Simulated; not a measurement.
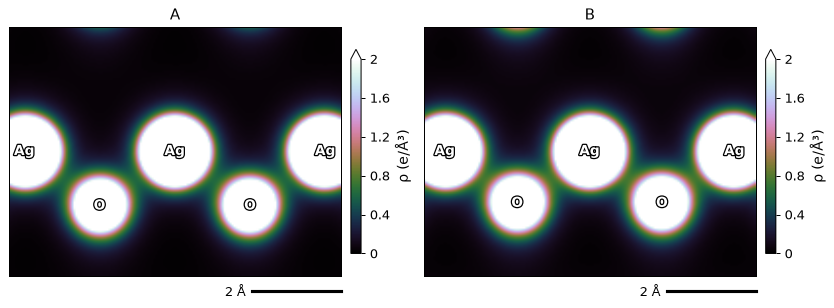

AgO. The valence electron density of two cells that differ in size and shape, on the (011̄) plane of each (indices in the axes of the calculation cell), at one length scale and on one colour scale: A has 14.3 Å³ an atom and B 12.6.

Space group I-4m2; computed without spin polarisation.

These are results of an electronic-structure code, DFT PBEsol, scalar-relativistic, plane waves, PAW, not measurements.

The density is the valence pseudo-density of a PAW calculation; it isn't the true density close to the nuclei.

The larger cell:

```
Ag O
1.0
     0.00000    2.46820    2.34780
     2.46820    0.00000    2.34780
     2.46820    2.46820    0.00000
Ag O
1 1
Direct
  0.00000 0.00000 0.00000
  0.75000 0.75000 0.75000
```

The smaller cell: a = 3.278 Å, b = 3.278 Å, c = 3.320 Å, α = 59.57°, β = 59.57°, γ = 60.86°.

**What changes from the larger cell to the smaller?**

From the larger cell to the smaller, the shortest Ag–O contact goes from 2.10 to 2.02 Å, and the density at its midpoint from 0.64 to 0.79 e/Å³; the pressure goes from 7 to 32 GPa.

Of two timed runs behind this (PBEsol single point; inputs of 2 atoms), the shorter took 26 s of wall time and the longer 29 s, on one thread of Arm Neoverse V1. Launch command: `dft run input.yaml --threads 1 --pin off --max-ram 2560MiB --backend cpu --events-out ev --progress --plain --runs-dir out`. The hosts were shared, and the program was a development build.
